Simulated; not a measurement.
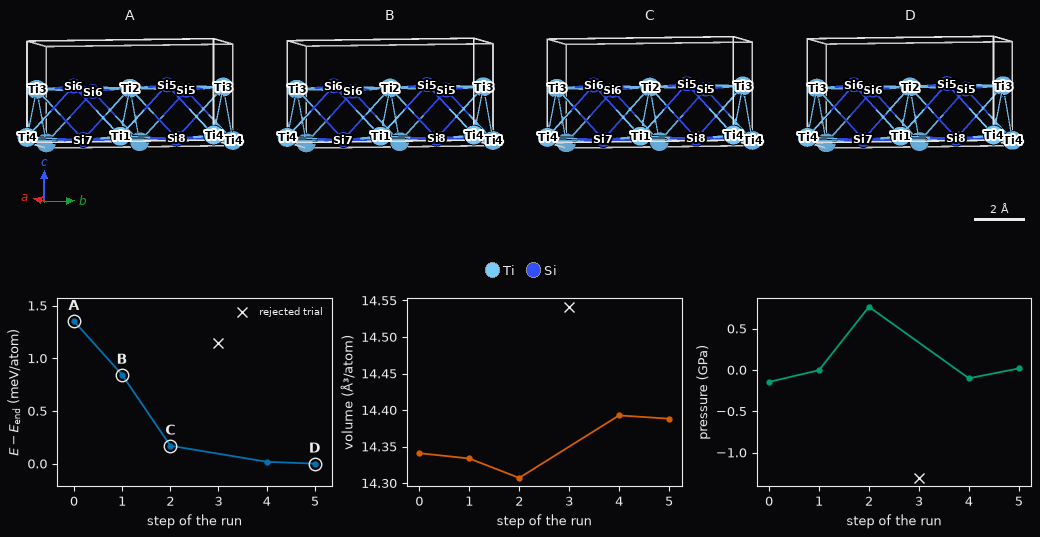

Frames of a relaxation of solid TiSi (set up in Cmmm), marked on the history of the run. The picture is a ball-and-stick view of the cell of the calculation, seen from a free direction.

Method: DFT r2SCAN, scalar-relativistic, plane waves, PAW.

Input file:
```yaml
crystal:
  lattice:
    - [3.69395561, 0.0, 0.0]
    - [0.0, 7.6332230968, 0.0]
    - [0.0, 0.0, 4.0688425644]
  atoms:
    - { symbol: Ti, position: [0.0, 0.5, 0.0506401621] }
    - { symbol: Ti, position: [0.5, 0.5, 0.5506612325] }
    - { symbol: Ti, position: [0.5, 0.0, 0.5506942349] }
    - { symbol: Ti, position: [0.0, 0.0, 0.0507943941] }
    - { symbol: Si, position: [0.0, 0.7499987723, 0.550774665] }
    - { symbol: Si, position: [0.0, 0.2500012277, 0.550774665] }
    - { symbol: Si, position: [0.5, 0.2499885363, 0.0508303232] }
    - { symbol: Si, position: [0.5, 0.7500114637, 0.0508303232] }
basis:
  ecutwfc: 500
kpoints:
  mp_grid: { grid: [10, 6, 10] }
hamiltonian:
  xc: r2scan
scf:
  occupations: { method: gaussian, width: 0.1 }
output:
  forces: true
  stress: true
  eigenvalues: true
relax:
  adjacent_minimum: "off"
  f_tol: 0.005
  max_steps: 80
  cell: { stress_tol: 0.05 }
```

Launched with:
```bash
dft run input.yaml --threads 2 --pin off --max-ram 5120MiB --backend cpu --events-out ev --progress --plain --runs-dir out
```

What happens along the run?

The run was cut off at its time limit before the program reported convergence, but its last step already meets the force threshold: the largest component is 0.00039 eV/Å against 0.005 eV/Å. The pressure is within 0.02 GPa of its target. The atoms keep their places relative to the cell (all moves are under 0.005 Å). Cell: a 3.694 → 3.626 Å (−1.8 %), b 7.633 → 7.615 Å (−0.2 %), c 4.069 → 4.168 Å (+2.4 %). Volume +0.3 %. Among the contacts that change: Ti1–Si5 2.790 → 2.823 Å, Ti1–Si7 2.656 → 2.629 Å, Ti1–Ti2 2.748 → 2.762 Å. The space group stays Cmmm (No. 65). After 4 accepted moves (5 points after the start) the energy has fallen by 1.4 meV per atom. The largest force component goes from 0.0044 to 0.00039 eV/Å. Pressure: −0.14 GPa at the start and 0.02 GPa at the end. The line search rejected the trial step at point 3 of the run, counted from 0. The run took 12 min on 2 threads of Intel(R) Xeon(R) Processor @ 2.50GHz (Skylake/Cascade Lake), on a shared host, peak memory 1 GiB. From step 0 to 1: energy −0.5 meV per atom. From step 1 to 2: volume −0.2 %, energy −0.7 meV per atom. From step 2 to 5: volume +0.6 %, energy −0.2 meV per atom.
